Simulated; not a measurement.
## Rb$_{2}$Ni$_{3}$S$_{4}$: an electron-density study

Space group Fmmm; computed without spin polarisation. The cell comes from a database of computed structures, not from a measurement.

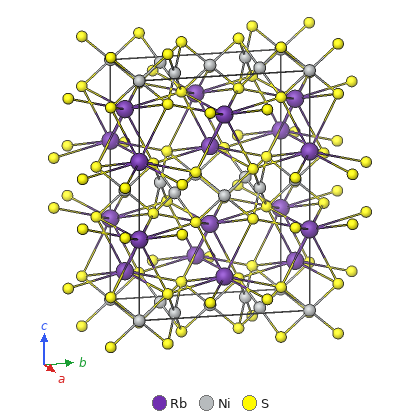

The conventional cell.

```xyz
36
Lattice="5.8622 0.0000 0.0000 0.0000 9.9371 0.0000 0.0000 0.0000 13.7585" Properties=species:S:1:pos:R:3 pbc="T T T"
Rb    0.0000    0.0000    9.1100
Rb    2.9311    4.9685    9.1100
Rb    0.0000    4.9685    2.2308
Rb    2.9311    0.0000    2.2308
Rb    0.0000    4.9685   11.5277
Rb    2.9311    0.0000   11.5277
Rb    0.0000    0.0000    4.6484
Rb    2.9311    4.9685    4.6484
Ni    0.0000    4.9685    6.8792
Ni    2.9311    0.0000    6.8792
Ni    0.0000    0.0000    0.0000
Ni    2.9311    4.9685    0.0000
Ni    1.4655    7.4528    6.8792
Ni    4.3966    2.4843    6.8792
Ni    1.4655    2.4843    0.0000
Ni    4.3966    7.4528    0.0000
Ni    1.4655    2.4843    6.8792
Ni    4.3966    7.4528    6.8792
Ni    1.4655    7.4528    0.0000
Ni    4.3966    2.4843    0.0000
S     0.0000    1.6656   12.3270
S     2.9311    6.6341   12.3270
S     0.0000    6.6341    5.4478
S     2.9311    1.6656    5.4478
S     0.0000    6.6341    8.3107
S     2.9311    1.6656    8.3107
S     0.0000    1.6656    1.4314
S     2.9311    6.6341    1.4314
S     0.0000    8.2715   12.3270
S     2.9311    3.3030   12.3270
S     0.0000    3.3030    5.4478
S     2.9311    8.2715    5.4478
S     0.0000    3.3030    8.3107
S     2.9311    8.2715    8.3107
S     0.0000    8.2715    1.4314
S     2.9311    3.3030    1.4314
```

Theory: DFT PBE, scalar-relativistic, plane waves, PAW.

Core electrons are frozen (PAW), so the maps are meaningful between the atoms, not at the nuclei.

Part 1: Bonding charge

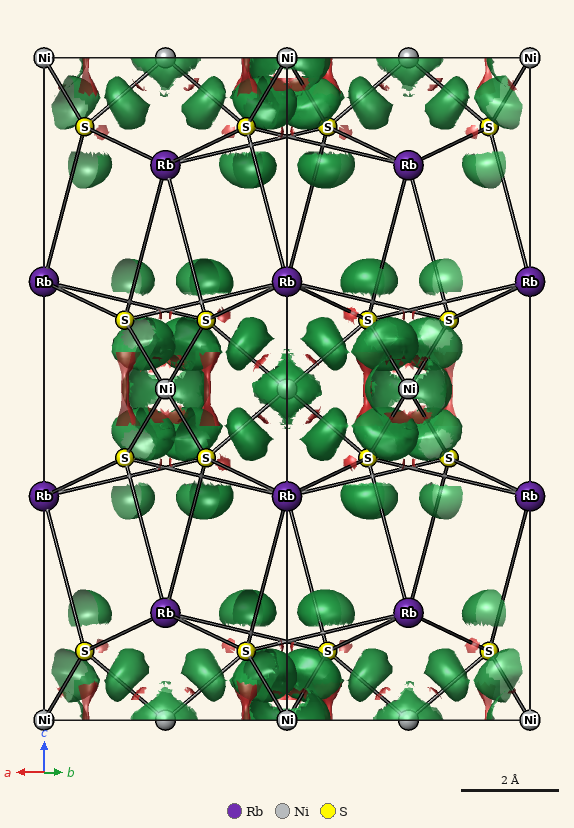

*Deformation density (self-consistent density less superposed neutral spherical atoms): green surfaces at +0.03 and red ones at −0.03 e/Å³, in the conventional cell seen along [110] (the regions close to the nuclei are left out). Cores are masked to 1.0 Å (Rb), 0.8 Å (Ni) and 0.7 Å (S).*

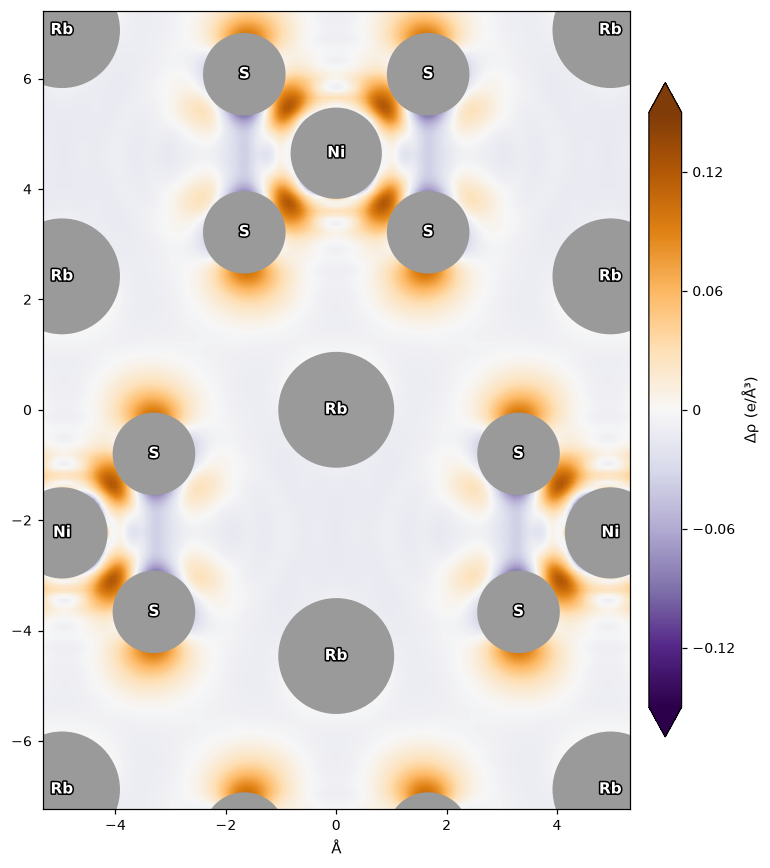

Second picture: a map on the (100) plane of the conventional cell, with grey discs over the atomic cores.

> Read the map: where is density gained and where lost?

Ni–S (2.20 Å): Δρ is +0.09 e/Å³ at the midpoint, with a peak of 0.12 e/Å³ 1.0 Å from S: charge gathers in the bond, as in covalent bonding.
- Ni–Ni (2.88 Å): Δρ is about zero at the midpoint (this contact isn't in the plane drawn).
- Rb–S (3.40 Å): Δρ is −0.008 e/Å³ at the midpoint, so little or no bond charge builds up halfway.
- Over the whole cell, outside the masked cores, the largest gain, 0.12 e/Å³, lies 0.9 Å from a sulfur nucleus and 1.3 Å from a nickel one, and the largest loss lies at the edge of the masked core of S.
- In all about 0.20 e an atom is rearranged against the free atoms.
- Bader charges: Rb +0.80, Ni +0.41 and S −0.71 e.

Part 2: States by energy

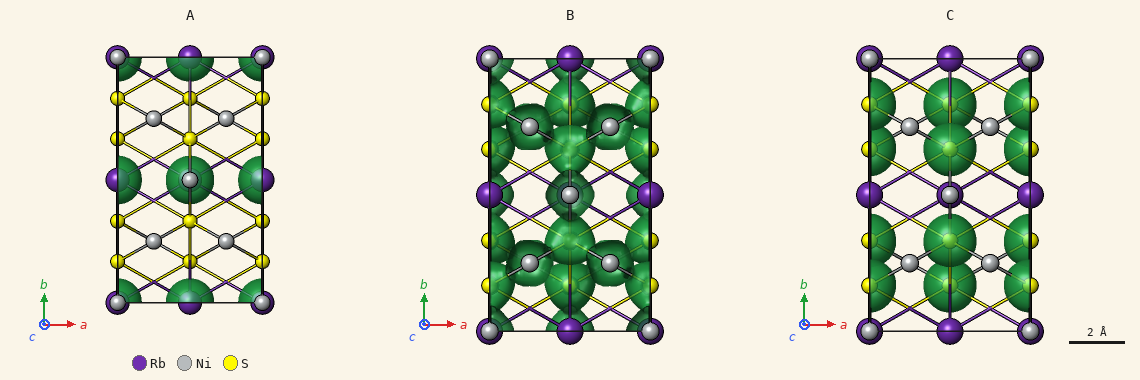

Rb$_{2}$Ni$_{3}$S$_{4}$: densities of the states in three energy windows, as isosurfaces (each at a level of its own) in the conventional cell.

> Match the panels to the energy ranges (zero at the valence-band maximum): −14.4 to −12.2 eV, −11.5 to −10.9 eV and −6.1 to −0.7 eV.

Panel A: −11.5 to −10.9 eV, a separate group of bands, mainly Rb 4p (over 95 %).
Panel B: −6.1 to −0.7 eV, a separate group of bands, mainly Ni 3d (55 %) and S 3p (40 %).
Panel C: −14.4 to −12.2 eV, a separate group of bands (semicore or deep states), mainly S 3s (80 %) and Ni 4s (10 %).
The characters are Löwdin shares on a minimal set of atomic orbitals.

Part 3: Taking out a sublattice

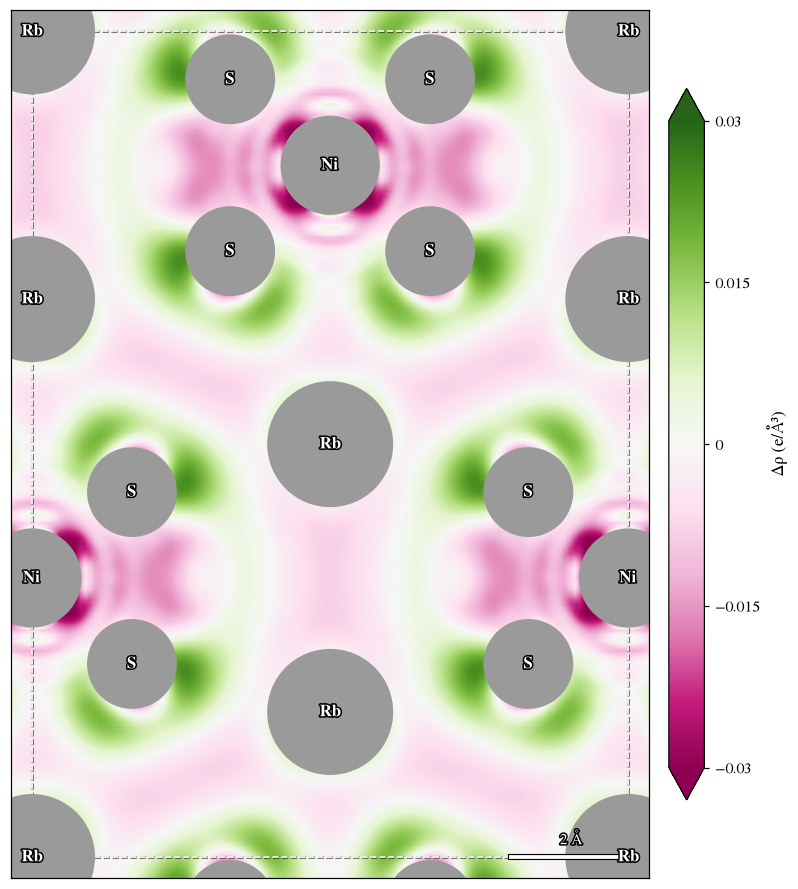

Density of the crystal less the densities of its Rb sublattice and of the rest (Ni and S), each computed alone with the atoms in place (the rest with spin, the Rb sublattice without): a map on the (100) plane of the conventional cell, with grey discs over the atomic cores. Cores are masked to 1.0 Å (Rb), 0.8 Å (Ni) and 0.7 Å (S).

> How does charge move when the Rb sublattice is put in?

Over the whole cell, outside the masked cores, the largest gain lies at the edge of the masked core of Ni, and the largest loss lies at the edge of the masked core of Ni. About 0.4 e is rearranged for each Rb atom. By Bader's partition Rb carries +0.80 e, so it gives electrons to the rest.

> How much energy binds the Rb sublattice to the rest, with both frozen?

E(crystal) − E(Rb sublattice) − E(rest) is −2.7 eV for each Rb atom (negative: bound). The references are the frozen sublattices, not the elements, so this isn't a formation energy. A moment in a sublattice run without spin would make it less negative.

Part 4: Another level of theory

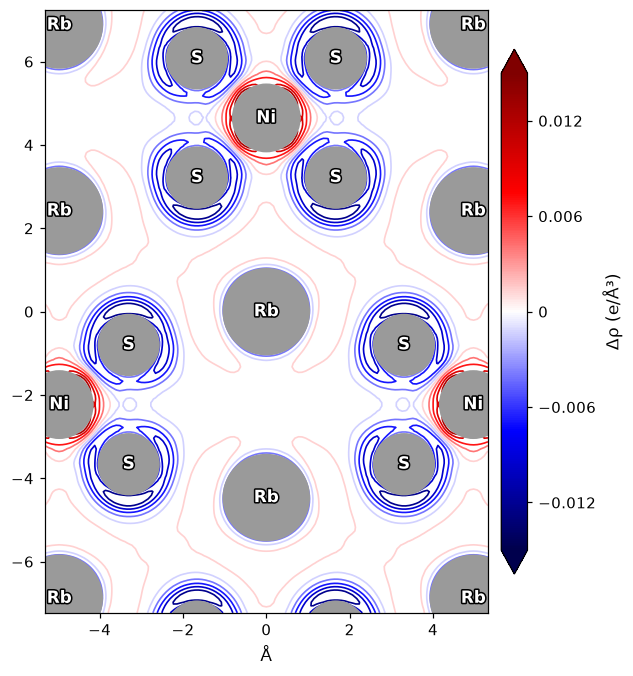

Rb$_{2}$Ni$_{3}$S$_{4}$: difference of two self-consistent densities at the same geometry, ρ(LDA) − ρ(PBE), on the (100) plane of the conventional cell. Grey discs cover the cores, where the PAW densities can't be compared. Cores are masked to 1.0 Å (Rb), 0.8 Å (Ni) and 0.7 Å (S).

Both runs: unnamed code, scalar-relativistic, plane waves and PAW, same cutoff, k-points and PAW files (made with PBE).

> How does the change of level move the electrons?

Against PBE, and outside the masked cores, the largest gain lies at the edge of the masked core of Ni, and the largest loss lies at the edge of the masked core of S.
Bader charges are Rb +0.80, Ni +0.41 and S −0.71 e with PBE and Rb +0.78, Ni +0.34 and S −0.64 e with LDA.
At this volume the pressure is 1 GPa with PBE and −4 GPa with LDA.
The gap on the mesh is 0.80 eV with PBE and 0.70 eV with LDA.

Part 5: Putting it together

Charge passes from Rb (Pauling electronegativity 0.82, the largest loss an atom) to S (2.58, the largest gain), the direction that the scale predicts; the Bader charges fall short of whole formal charges, as they usually do. LDA binds more tightly than PBE and wants a smaller cell, which shows in its lower pressure at this volume.

Run times: 93 s (base cell), 35 s (state densities), 2.5 min (the rest), 15 s (sublattice Rb) and 92 s (LDA), on 2 threads of Arm Neoverse N1, on a shared host.
